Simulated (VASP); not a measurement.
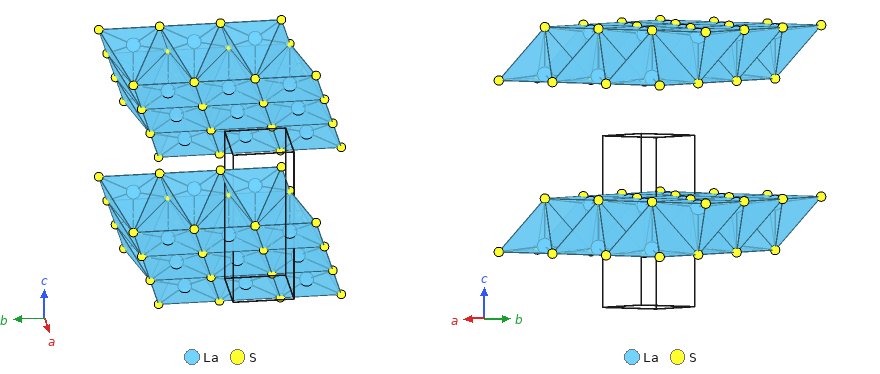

Polyhedra are drawn about La (bonds: La–S below 3.3 Å); other atoms are plain spheres. Two views of the same piece.

LaS (space group P4/nmm, No. 129). Coordinates: a cell listed in the Materials Project, as set up for an electronic-structure calculation.

Sharing among the drawn polyhedra:

| site | polyhedron | corner-sharing neighbours | edge-sharing | face-sharing | bond (Å) |
| --- | --- | --- | --- | --- | --- |
| La | LaS5 square pyramid | 4 | 8 | 0 | 2.90–2.93 |

They form layers of corner- and edge-sharing square pyramids parallel to (001).

Cost: the PBE single point behind this (4 atoms in its input) needed 84 s (wall time) on one MPI rank of Intel Xeon 6975P-C (Granite Rapids). Command: `mpirun -np 1 vasp_std > vasp.out`. The host was shared, so the time is rough.
